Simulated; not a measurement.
Cell and atoms:

```
C
1.0
     2.46000    0.00000    0.00000
    -1.23000    2.13042    0.00000
     0.00000    0.00000   33.45000
C
12
Direct
  0.00000 0.00000 0.05000
  0.66667 0.33333 0.28333
  0.00000 0.00000 0.28300
  0.66667 0.33333 0.05033
  0.66667 0.33333 0.38333
  0.33333 0.66667 0.61667
  0.66667 0.33333 0.61633
  0.33333 0.66667 0.38367
  0.33333 0.66667 0.71667
  0.00000 0.00000 0.95000
  0.33333 0.66667 0.94967
  0.00000 0.00000 0.71700
```

> What would you see if this were drawn?

The element is carbon. The lattice is rhombohedral (trigonal R) and the space group R-3m (No. 166). The cell holds twelve atoms. C sits among three C in a trigonal planar arrangement at 1.42 Å. The contacts within bonding distance build C layers parallel to (001).

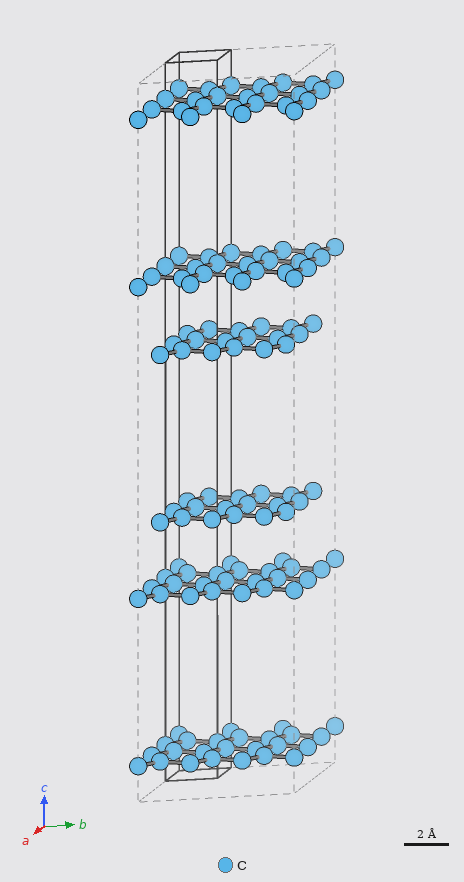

We look at a ball-and-stick model of the crystal slightly off an axis. A 3×3×1 array of cells is drawn; the conventional unit cell has the solid edges.

The cell started as a structure as deposited in the Crystallography Open Database. Earlier steps of the study may have refined or changed the cell and positions. An electronic-structure calculation with the program was run on it.

Cost: a run of the PBE+D3(BJ) single point behind this (4 atoms in its input) took 0.67 s of wall time on 4 threads of Intel Xeon 6975P-C (Granite Rapids), with a peak memory of 0.39 GiB. The command was `dft run input.yaml --threads 4 --pin off --max-ram 5120MiB --backend cpu --events-out ev --progress --plain --runs-dir out`. The host was shared, and the program was a development build.
